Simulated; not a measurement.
Given this structure:

```cif
data_structure
_symmetry_space_group_name_H-M 'P 1'
_symmetry_Int_Tables_number 1
_cell_length_a 5.3426
_cell_length_b 5.3426
_cell_length_c 14.1236
_cell_angle_alpha 90.000
_cell_angle_beta 90.000
_cell_angle_gamma 120.000
_cell_volume 349.12
loop_
_atom_site_label
_atom_site_type_symbol
_atom_site_fract_x
_atom_site_fract_y
_atom_site_fract_z
_atom_site_occupancy
In1 In 0.66667 0.33333 0.47504 1
In2 In 0.00000 0.00000 0.35830 1
In3 In 0.66667 0.33333 0.19163 1
In4 In 0.33333 0.66667 0.30837 1
O1 O 0.29511 0.29511 0.25000 1
O2 O 0.00000 0.70489 0.25000 1
O3 O 0.70489 0.00000 0.25000 1
O4 O 0.03823 0.37156 0.41667 1
O5 O 0.62844 0.66667 0.41667 1
O6 O 0.33333 0.96177 0.41667 1
In5 In 0.33333 0.66667 0.80837 1
In6 In 0.66667 0.33333 0.69163 1
In7 In 0.33333 0.66667 0.52496 1
In8 In 0.00000 0.00000 0.64170 1
O7 O 0.96177 0.62844 0.58333 1
O8 O 0.66667 0.03823 0.58333 1
O9 O 0.37156 0.33333 0.58333 1
O10 O 0.70489 0.70489 0.75000 1
O11 O 0.29511 0.00000 0.75000 1
O12 O 0.00000 0.29511 0.75000 1
In9 In 0.00000 0.00000 0.14170 1
In10 In 0.33333 0.66667 0.02496 1
In11 In 0.00000 0.00000 0.85830 1
In12 In 0.66667 0.33333 0.97504 1
O13 O 0.62844 0.96177 0.91667 1
O14 O 0.33333 0.37156 0.91667 1
O15 O 0.03823 0.66667 0.91667 1
O16 O 0.37156 0.03823 0.08333 1
O17 O 0.96177 0.33333 0.08333 1
O18 O 0.66667 0.62844 0.08333 1
```

**What crystal do these data define?**

The solid is In2O3. The structure has R-3c (No. 167) symmetry and a rhombohedral (trigonal R) lattice. Its structure type: corundum. Content of the cell: 12 In, 18 O (Z = 6). Each In atom has six O at 2.06 to 2.20 Å around it. O is coordinated by four In at 2.06 to 2.20 Å. Some metal-metal contacts may not be counted. The bonds build a three-dimensional framework.

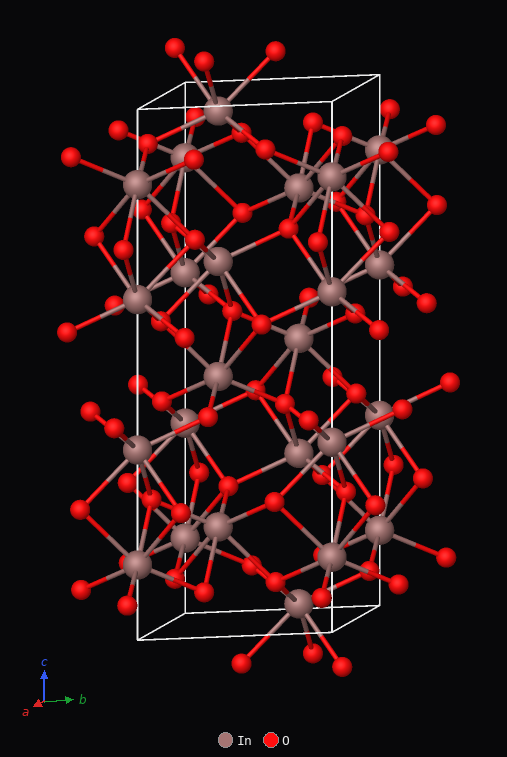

The crystal in a ball-and-stick representation, seen slightly off an axis. The conventional unit cell is drawn as a box. Some atoms of the next cells are drawn as well. Colours: indium brown, oxygen red.

The cell started as a structure listed in the Materials Project. The cell was then strained or its atoms displaced on purpose. The program was used for an electronic-structure calculation on it.

At this level of theory the run's own cell isn't at rest (compressed, at 20 GPa), so its distances can differ from those at equilibrium, the more so the softer the solid.

The r2SCAN single point behind this (10 atoms in its input) took 11 s on 2 threads of AMD EPYC 7R13 (Zen 3), with a peak memory of 1 GiB. Launch command: `dft run input.yaml --threads 2 --pin off --max-ram 29491MiB --backend cpu --events-out ev --progress --plain --runs-dir out`. The host was shared, and the program was a development build.
